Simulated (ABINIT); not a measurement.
# G0W0 calculation of GaSe (part 3 of 3)

The same run, continued: GaSe (R3m, 4 atoms in the cell); Kohn-Sham DFT of a periodic cell, PBE, PseudoDojo NC SR PBE v0.4.1 standard, G0W0, no spin polarisation (ABINIT 10.8.3); cutoff 1088.46 eV, 3×3×3 k-mesh, fixed occupations. The structure derives from a Materials Project entry.

Geometry of the input (Å; fractional positions):
```
1.8871  1.0895  8.7047
-1.8871  1.0895  8.7047
0.0000  -2.1790  8.7047
Se 0.5760  0.5760  0.5760
Se 0.7577  0.7577  0.7577
Ga 0.9535  0.9535  0.9535
Ga 0.0468  0.0468  0.0468
```

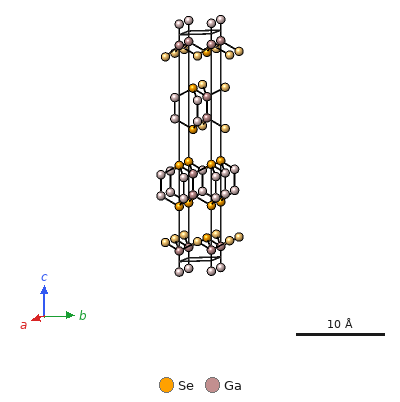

The structure as given in the input (ball-and-stick view of the cell 3 times as large as that of the calculation, set on its symmetry axes, seen slightly off an axis; neighbours outside the cell are drawn fainter).

Log, continued
```
--- !ResultsGS
iteration_state: {dtset: 2, }
comment   : Summary of ground state results
lattice_vectors:
- [  3.5660838,   2.0588794,  16.4494964, ]
- [ -3.5660838,   2.0588794,  16.4494964, ]
- [  0.0000000,  -4.1177589,  16.4494964, ]
lattice_lengths: [  16.95706,   16.95706,   16.95706, ]
lattice_angles: [ 24.280,  24.280,  24.280, ] # degrees, (23, 13, 12)
lattice_volume:   7.2464669E+02
convergence: {deltae:  0.000E+00, res2:  0.000E+00, residm:  9.986E-13, diffor:  0.000E+00, }
etotal    :  -3.95486947E+02
entropy   :   0.00000000E+00
fermie    :   8.29253629E-02
cartesian_stress_tensor: null
pressure_GPa: null
xred      :
- [  5.7597E-01,   5.7597E-01,   5.7597E-01, Se]
- [  7.5767E-01,   7.5767E-01,   7.5767E-01, Se]
- [  9.5354E-01,   9.5354E-01,   9.5354E-01, Ga]
- [  4.6813E-02,   4.6813E-02,   4.6813E-02, Ga]
cartesian_forces: null
force_length_stats: {min: null, max: null, mean: null, }
...

 Integrated electronic density in atomic spheres:
 ------------------------------------------------
 Atom  Sphere_radius  Integrated_density
    1        2.00000         13.26089576
    2        2.00000         13.25844444
    3        2.00000         10.80122490
    4        2.00000         10.80302885
================================================================================

 ----iterations are completed or convergence reached----

 Mean square residual over all n,k,spin=   49.586E-14; max=  99.865E-14
 reduced coordinates (array xred) for    4 atoms
       0.575974670000      0.575974670000      0.575974670000
       0.757672370000      0.757672370000      0.757672370000
       0.953539520000      0.953539520000      0.953539520000
       0.046813440000      0.046813440000      0.046813440000

 cartesian coordinates (angstrom) at end:
    1     -0.00000000000000     0.00000000000000    15.04105776058714
    2      0.00000000000000    -0.00000000000000    19.78592892074742
    3      0.00000000000000     0.00000000000000    24.90082245686695
    4     -0.00000000000000     0.00000000000000     1.22249066093789
 length scales= 16.957059603484 16.957059603484 16.957059603484 bohr
              =  8.973289500000  8.973289500000  8.973289500000 angstroms
 Eigenvalues (hartree) for nkpt=   6  k points:
 kpt#   1, nband=212, wtk=  0.03704, kpt=  0.0000  0.0000  0.0000 (reduced coord)
  -1.64570   -1.64570   -1.64560   -1.64560   -1.64430   -1.64430   -1.64422   -1.64422
  -1.64387   -1.64379   -0.45405   -0.44882   -0.44882   -0.44620   -0.44620   -0.44590
  -0.44590   -0.44142   -0.44118   -0.44118   -0.41292   -0.40279   -0.14833   -0.03554
   0.05613    0.05613    0.05943    0.06029    0.06029    0.16286    0.18563    0.25096
   0.25096    0.30280    0.30280    0.33754    0.34639    0.42442    0.44868    0.44868
   0.46891    0.50651    0.50651    0.51780    0.53339    0.53339    0.57208    0.58291
   0.61191    0.61191    0.67839    0.70822    0.70822    0.72723    0.75504    0.75504
   0.75708    0.85750    0.85750    0.87164    0.87164    0.89517    0.94960    1.00129
   1.00731    1.09431    1.09447    1.09447    1.10850    1.10850    1.13971    1.21746
   1.21746    1.22463    1.22463    1.23199    1.23199    1.23771    1.25382    1.25382
   1.25696    1.29425    1.29425    1.32207    1.32207    1.32788    1.33870    1.41085
   1.47136    1.47136    1.47963    1.47963    1.48230    1.51059    1.55807    1.58864
   1.58864    1.59815    1.60064    1.60937    1.60937    1.62070    1.62964    1.62964
   1.64123    1.64699    1.64699    1.68945    1.69639    1.69639    1.70993    1.72179
   1.72179    1.73538    1.74209    1.76344    1.77649    1.79811    1.79811    1.80906
   1.80906    1.82016    1.82016    1.82342    1.83248    1.83248    1.85791    1.85791
   1.87139    1.87139    1.87489    1.96740    1.96740    1.97474    1.97580    1.97580
   1.98593    2.00412    2.00412    2.01684    2.01793    2.02440    2.02440    2.05030
   2.07424    2.07695    2.09469    2.09469    2.11004    2.11004    2.14705    2.14705
   2.16549    2.16549    2.17205    2.17603    2.23536    2.24510    2.24510    2.27677
   2.27677    2.29306    2.31549    2.31549    2.32237    2.32237    2.32414    2.35531
   2.38390    2.38467    2.38467    2.40927    2.40927    2.41825    2.46143    2.46332
   2.46332    2.48207    2.48207    2.48436    2.50958    2.51103    2.55061    2.55061
   2.55565    2.55565    2.57673    2.59461    2.63800    2.63800    2.66624    2.66624
   2.67840    2.68215    2.68215    2.70570    2.70570    2.71216    2.71791    2.76108
   2.80839    2.84152    2.84152    2.84781    2.84781    2.87078    2.96585    2.98728
   2.98757    3.00805    3.01893    3.04033
 prteigrs : prtvol=0 or 1, do not print more k-points.

================================================================================
== DATASET  3 ==================================================================

--- !DatasetInfo
iteration_state: {dtset: 3, }
dimensions: {natom: 4, nkpt: 6, mband: 194, nsppol: 1, nspinor: 1, nspden: 1, mpw: 4082, }
cutoff_energies: {ecut:  24.0, pawecutdg:  -1.0, }
electrons: {nelect:   5.80000000E+01, charge:   0.00000000E+00, occopt:   1.00000000E+00, tsmear:   1.00000000E-02, }
meta: {optdriver: 3, gwcalctyp: 2, }
...

 mkfilename : getwfk/=0, take file _WFK from output of DATASET   2.

 Exchange-correlation functional for the present dataset will be:
  GGA: Perdew-Burke-Ernzerhof functional - ixc=11
  J.P.Perdew, K.Burke, M.Ernzerhof, PRL 77, 3865 (1996)

 SCREENING: Calculation of the susceptibility and dielectric matrices

 Based on a program developped by R.W. Godby, V. Olevano, G. Onida, and L. Reining.
 Incorporated in ABINIT by V. Olevano, G.-M. Rignanese, and M. Torrent.

 Real(R)+Recip(G) space primitive vectors, cartesian coordinates (Bohr,Bohr^-1):
 R(1)=  3.5660838  2.0588794 16.4494964  G(1)=  0.1402098  0.0809502  0.0202640
 R(2)= -3.5660838  2.0588794 16.4494964  G(2)= -0.1402098  0.0809502  0.0202640
 R(3)=  0.0000000 -4.1177589 16.4494964  G(3)=  0.0000000 -0.1619004  0.0202640
 Unit cell volume ucvol=  7.2464669E+02 bohr^3
 Angles (23,13,12)=  2.42799649E+01  2.42799649E+01  2.42799649E+01 degrees

--- Pseudopotential description ------------------------------------------------
- pspini: atom type   1  psp file is ./Se.upf
  34.00000  16.00000  171031                  znucl, zion, pspdat
12 -101130 2 -1 1214                          pspcod,pspxc,lmax,lloc,mmax
     nproj     2     2     2

- pspini: atom type   2  psp file is ./Ga.upf
  31.00000  13.00000  171031                  znucl, zion, pspdat
12 -101130 2 -1 1902                          pspcod,pspxc,lmax,lloc,mmax
     nproj     2     2     2

--------------------------------------------------------------------------------

 ==== K-mesh for the wavefunctions ====
 Number of points in the irreducible wedge :     6
 Reduced coordinates and weights :

     1)     0.00000000E+00  0.00000000E+00  0.00000000E+00       0.03704
     2)     3.33333333E-01  0.00000000E+00  0.00000000E+00       0.22222
     3)     3.33333333E-01  3.33333333E-01  0.00000000E+00       0.22222
     4)    -3.33333333E-01  3.33333333E-01  0.00000000E+00       0.22222
     5)     3.33333333E-01  3.33333333E-01  3.33333333E-01       0.07407
     6)    -3.33333333E-01  3.33333333E-01  3.33333333E-01       0.22222

 Together with  6 symmetry operations and time-reversal symmetry
 yields    27 points in the full Brillouin Zone.

 ==== Q-mesh for the screening function ====
 Number of points in the irreducible wedge :     6
 Reduced coordinates and weights :

     1)     0.00000000E+00  0.00000000E+00  0.00000000E+00       0.03704
     2)     3.33333333E-01  0.00000000E+00  0.00000000E+00       0.22222
     3)     3.33333333E-01  3.33333333E-01  0.00000000E+00       0.22222
     4)    -3.33333333E-01  3.33333333E-01  0.00000000E+00       0.22222
     5)     3.33333333E-01  3.33333333E-01  3.33333333E-01       0.07407
     6)    -3.33333333E-01  3.33333333E-01  3.33333333E-01       0.22222

 Together with  6 symmetry operations and time-reversal symmetry
 yields    27 points in the full Brillouin Zone.

 setmesh: FFT mesh size selected  =    60x   60x   60
          total number of points  =       216000

 vcoul_init : cutoff-mode = AUXILIARY_FUNCTION
 q-points for optical limit:   1
     1)      0.000010    0.000020    0.000030

 Number of electrons calculated from density =   57.9183; Expected =   58.0000
 average of density, n =  0.079926
 r_s =    1.4401
 omega_plasma =   27.2710 [eV]

 calculating chi0 at frequencies [eV] :
  1    0.000000E+00    0.000000E+00
  2    3.333333E+00    0.000000E+00
  3    6.666667E+00    0.000000E+00
  4    1.000000E+01    0.000000E+00
  5    1.333333E+01    0.000000E+00
  6    1.666667E+01    0.000000E+00
  7    2.000000E+01    0.000000E+00
  8    2.333333E+01    0.000000E+00
  9    2.666667E+01    0.000000E+00
 10    3.000000E+01    0.000000E+00
 11    0.000000E+00    3.279696E+00
 12    0.000000E+00    7.742673E+00
 13    0.000000E+00    1.381585E+01
 14    0.000000E+00    2.208016E+01
 15    0.000000E+00    3.332616E+01
 16    0.000000E+00    4.862960E+01
 17    0.000000E+00    6.945437E+01
 18    0.000000E+00    9.779251E+01

--------------------------------------------------------------------------------
  q-point number  1        q = ( 0.000000, 0.000000, 0.000000) [r.l.u.]
--------------------------------------------------------------------------------
 For q-point:  0.000010 0.000020 0.000030
  dielectric constant =  11.0197
  dielectric constant without local fields =  12.9137

  Average fulfillment of the sum rule on Im[epsilon] for q-point    1 :     57.68  [%]
--------------------------------------------------------------------------------
  q-point number  2        q = ( 0.333333, 0.000000, 0.000000) [r.l.u.]
--------------------------------------------------------------------------------
  Average fulfillment of the sum rule on Im[epsilon] for q-point    2 :     58.62  [%]

--------------------------------------------------------------------------------
  q-point number  3        q = ( 0.333333, 0.333333, 0.000000) [r.l.u.]
--------------------------------------------------------------------------------
  Average fulfillment of the sum rule on Im[epsilon] for q-point    3 :     58.58  [%]

--------------------------------------------------------------------------------
  q-point number  4        q = (-0.333333, 0.333333, 0.000000) [r.l.u.]
--------------------------------------------------------------------------------
  Average fulfillment of the sum rule on Im[epsilon] for q-point    4 :     56.47  [%]

--------------------------------------------------------------------------------
  q-point number  5        q = ( 0.333333, 0.333333, 0.333333) [r.l.u.]
--------------------------------------------------------------------------------
  Average fulfillment of the sum rule on Im[epsilon] for q-point    5 :     65.93  [%]

--------------------------------------------------------------------------------
  q-point number  6        q = (-0.333333, 0.333333, 0.333333) [r.l.u.]
--------------------------------------------------------------------------------
  Average fulfillment of the sum rule on Im[epsilon] for q-point    6 :     58.58  [%]

================================================================================
== DATASET  4 ==================================================================

--- !DatasetInfo
iteration_state: {dtset: 4, }
dimensions: {natom: 4, nkpt: 6, mband: 194, nsppol: 1, nspinor: 1, nspden: 1, mpw: 8777, }
cutoff_energies: {ecut:  40.0, pawecutdg:  -1.0, }
electrons: {nelect:   5.80000000E+01, charge:   0.00000000E+00, occopt:   1.00000000E+00, tsmear:   1.00000000E-02, }
meta: {optdriver: 4, gwcalctyp: 2, }
...

 mkfilename : getwfk/=0, take file _WFK from output of DATASET   2.

 mkfilename : getscr/=0, take file _SCR from output of DATASET   3.

 Exchange-correlation functional for the present dataset will be:
  GGA: Perdew-Burke-Ernzerhof functional - ixc=11
  J.P.Perdew, K.Burke, M.Ernzerhof, PRL 77, 3865 (1996)

 SIGMA: Calculation of the GW corrections

 Based on a program developped by R.W. Godby, V. Olevano, G. Onida, and L. Reining.
 Incorporated in ABINIT by V. Olevano, G.-M. Rignanese, and M. Torrent.

 Real(R)+Recip(G) space primitive vectors, cartesian coordinates (Bohr,Bohr^-1):
 R(1)=  3.5660838  2.0588794 16.4494964  G(1)=  0.1402098  0.0809502  0.0202640
 R(2)= -3.5660838  2.0588794 16.4494964  G(2)= -0.1402098  0.0809502  0.0202640
 R(3)=  0.0000000 -4.1177589 16.4494964  G(3)=  0.0000000 -0.1619004  0.0202640
 Unit cell volume ucvol=  7.2464669E+02 bohr^3
 Angles (23,13,12)=  2.42799649E+01  2.42799649E+01  2.42799649E+01 degrees

--- Pseudopotential description ------------------------------------------------
- pspini: atom type   1  psp file is ./Se.upf
  34.00000  16.00000  171031                  znucl, zion, pspdat
12 -101130 2 -1 1214                          pspcod,pspxc,lmax,lloc,mmax
     nproj     2     2     2

- pspini: atom type   2  psp file is ./Ga.upf
  31.00000  13.00000  171031                  znucl, zion, pspdat
12 -101130 2 -1 1902                          pspcod,pspxc,lmax,lloc,mmax
     nproj     2     2     2

--------------------------------------------------------------------------------

 ==== K-mesh for the wavefunctions ====
 Number of points in the irreducible wedge :     6
 Reduced coordinates and weights :

     1)     0.00000000E+00  0.00000000E+00  0.00000000E+00       0.03704
     2)     3.33333333E-01  0.00000000E+00  0.00000000E+00       0.22222
     3)     3.33333333E-01  3.33333333E-01  0.00000000E+00       0.22222
     4)    -3.33333333E-01  3.33333333E-01  0.00000000E+00       0.22222
     5)     3.33333333E-01  3.33333333E-01  3.33333333E-01       0.07407
     6)    -3.33333333E-01  3.33333333E-01  3.33333333E-01       0.22222

 Together with  6 symmetry operations and time-reversal symmetry
 yields    27 points in the full Brillouin Zone.

 ==== Q-mesh for screening function ====
 Number of points in the irreducible wedge :     6
 Reduced coordinates and weights :

     1)     0.00000000E+00  0.00000000E+00  0.00000000E+00       0.03704
     2)     3.33333333E-01  0.00000000E+00  0.00000000E+00       0.22222
     3)     3.33333333E-01  3.33333333E-01  0.00000000E+00       0.22222
     4)    -3.33333333E-01  3.33333333E-01  0.00000000E+00       0.22222
     5)     3.33333333E-01  3.33333333E-01  3.33333333E-01       0.07407
     6)    -3.33333333E-01  3.33333333E-01  3.33333333E-01       0.22222

 Together with  6 symmetry operations and time-reversal symmetry
 yields    27 points in the full Brillouin Zone.

 vcoul_init : cutoff-mode = AUXILIARY_FUNCTION
 q-points for optical limit:   1
     1)      0.000010    0.000020    0.000030
 setmesh: FFT mesh size selected  =   100x  100x  100
          total number of points  =      1000000

 Number of electrons calculated from density =   58.0000; Expected =   58.0000
 average of density, n =  0.080039
 r_s =    1.4395
 omega_plasma =   27.2902 [eV]

 === KS Band Gaps ===
  >>>> For spin  1
   Minimum direct gap =   1.7843 [eV], located at k-point      :   0.3333  0.3333  0.3333
   Fundamental gap    =   1.7843 [eV], Top of valence bands at :   0.3333  0.3333  0.3333
                                       Bottom of conduction at :   0.3333  0.3333  0.3333
 SIGMA fundamental parameters:
 CONTOUR DEFORMATION
 number of plane-waves for SigmaX                 8777
 number of plane-waves for SigmaC and W            407
 number of plane-waves for wavefunctions          8777
 number of bands                                   194
 number of independent spin polarizations            1
 number of spinorial components                      1
 number of k-points in IBZ                           6
 number of q-points in IBZ                           6
 number of symmetry operations                       6
 number of k-points in BZ                           27
 number of q-points in BZ                           27
 number of frequencies for dSigma/dE                 9
 frequency step for dSigma/dE [eV]                0.25
 number of omega for Sigma on real axis              0
 max omega for Sigma on real axis  [eV]           0.00
 zcut for avoiding poles [eV]                     0.10

 EPSILON^-1 parameters (SCR file):
 dimension of the eps^-1 matrix on file            407
 dimension of the eps^-1 matrix used               407
 number of plane-waves for wavefunctions          4081
 number of bands                                   194
 number of q-points in IBZ                           6
 number of frequencies                              18
 number of real frequencies                         10
 number of imag frequencies                          8

 matrix elements of self-energy operator (all in [eV])

 Perturbative Calculation

--- !SelfEnergy_ee
iteration_state: {dtset: 4, }
kpoint     : [   0.333,    0.333,    0.333, ]
spin       : 1
KS_gap     :    1.784
QP_gap     :    2.762
Delta_QP_KS:    0.978
data: !SigmaeeData |
     Band     E0 <VxcDFT>   SigX SigC(E0)      Z dSigC/dE  Sig(E)    E-E0       E
       29   2.257 -12.716 -15.398   1.212   0.768  -0.303 -13.844  -1.129   1.128
       29   0.000   0.000   0.000  -0.000   0.000   0.000  -0.000  -0.000  -0.000
       30   4.041 -12.752  -9.552  -3.393   0.779  -0.283 -12.902  -0.151   3.890
       30   0.000   0.000   0.000  -0.000   0.000   0.000  -0.000  -0.000  -0.000
...

== END DATASET(S) ==============================================================
================================================================================

 -outvars: echo values of variables after computation  --------
            acell      1.6957059603E+01  1.6957059603E+01  1.6957059603E+01 Bohr
           etotal1    -3.9548694655E+02
           etotal3     0.0000000000E+00
           etotal4     0.0000000000E+00
            fcart1     4.2146247940E-20  1.0043144540E-19 -3.8029021114E-03
                       1.0021974449E-18  1.2140045907E-18  3.9447514901E-03
                      -5.1641798724E-19 -6.9781343144E-19  4.1639521306E-04
                      -5.2792570556E-19 -6.1662260470E-19 -5.5824459183E-04
            fcart3     0.0000000000E+00  0.0000000000E+00  0.0000000000E+00
                       0.0000000000E+00  0.0000000000E+00  0.0000000000E+00
                       0.0000000000E+00  0.0000000000E+00  0.0000000000E+00
                       0.0000000000E+00  0.0000000000E+00  0.0000000000E+00
            fcart4     0.0000000000E+00  0.0000000000E+00  0.0000000000E+00
                       0.0000000000E+00  0.0000000000E+00  0.0000000000E+00
                       0.0000000000E+00  0.0000000000E+00  0.0000000000E+00
                       0.0000000000E+00  0.0000000000E+00  0.0000000000E+00
            rprim      2.1030083400E-01  1.2141724310E-01  9.7006773590E-01
                      -2.1030083400E-01  1.2141724310E-01  9.7006773590E-01
                       0.0000000000E+00 -2.4283448620E-01  9.7006773590E-01
           strten1    -1.3751267872E-04 -1.3751267469E-04 -3.9045885420E-05
                       0.0000000000E+00  0.0000000000E+00  0.0000000000E+00
           strten3     0.0000000000E+00  0.0000000000E+00  0.0000000000E+00
                       0.0000000000E+00  0.0000000000E+00  0.0000000000E+00
           strten4     0.0000000000E+00  0.0000000000E+00  0.0000000000E+00
                       0.0000000000E+00  0.0000000000E+00  0.0000000000E+00
           xangst     -1.0275267293E-16  8.3226629947E-17  1.5041057761E+01
                       6.7711516211E-18 -4.4921811354E-17  1.9785928921E+01
                       8.0001377785E-17  4.6723115934E-17  2.4900822457E+01
                      -5.0985530498E-18  3.8773075685E-18  1.2224906609E+00
             xred      5.7597467000E-01  5.7597467000E-01  5.7597467000E-01
                       7.5767237000E-01  7.5767237000E-01  7.5767237000E-01
                       9.5353952000E-01  9.5353952000E-01  9.5353952000E-01
                       4.6813440000E-02  4.6813440000E-02  4.6813440000E-02
 Calculation completed.
```

Results in brief

- outcome: converged
- space group (tolerance 0.01 Å): R3m (160)
- electrons treated: 58
- quasiparticle gap: 2.76 eV
- gap on the k-point mesh: 1.78 eV
- wall time: 35 min (CPU time 2.3 h)
- peak memory: 8.9 GiB

Further notes kept with the run: Slow version without MPI-IO support. Processors send data to master; Min real frequency set to default [Ha] = #. Points of doubt noted for this run: bands and screening cutoff small; k mesh coarse for many body. The k-point mesh is coarse for a cell of this size, so the results may not be converged.

Hardware used: 4 MPI ranks of Intel Xeon Platinum 8259CL (Skylake/Cascade Lake). The host was shared with other jobs.
